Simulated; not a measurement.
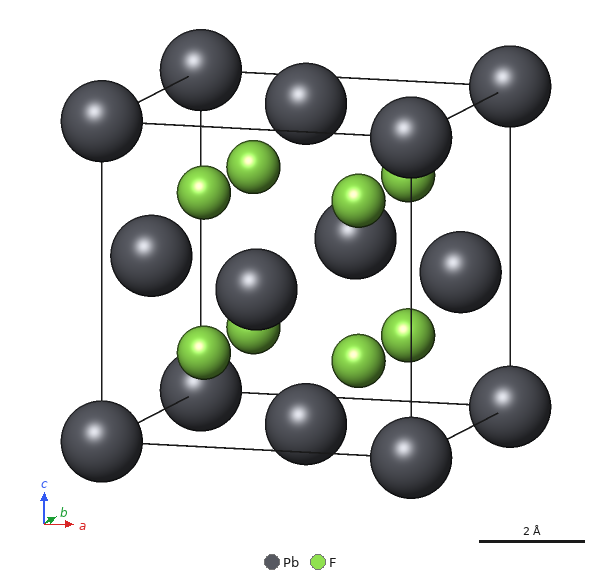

Shown here is a spheres-only view of the crystal, taken slightly off an axis. One conventional unit cell is framed, with atoms on its boundary repeated.

Cell parameters: a = 6.219 Å, b = 6.219 Å, c = 6.219 Å, α = 90.00°, β = 90.00°, γ = 90.00°.

Question: Find the formula by counting the atoms in the cell.

Answer: PbF₂. The cell holds 4 Pb, 8 F, counting shared atoms by their share.

Question: State the lattice type.

Answer: Face-centred cubic.

Question: State the space group and its number.

Answer: Fm-3m (No. 225), with Pb on 4a and F on 8c.

Question: Give the prototype.

Answer: Fluorite (CaF₂ type).

The model was built from a structure as deposited in the Crystallography Open Database. The cell was then strained or its atoms displaced on purpose. It went into a calculation with the program.

At this level of theory the cell isn't at rest (stretched, at -6 GPa), so its distances can differ from those at equilibrium, the more so the softer the solid.

Timing: the PBE single point behind this (3 atoms in its input) took 3.3 s of wall time on one thread (processor not recorded). Launch command: `dft run input.yaml --threads 1 --pin off --max-ram 1331MiB --backend cpu --events-out ev --progress --plain --runs-dir out`. The program was a development build.
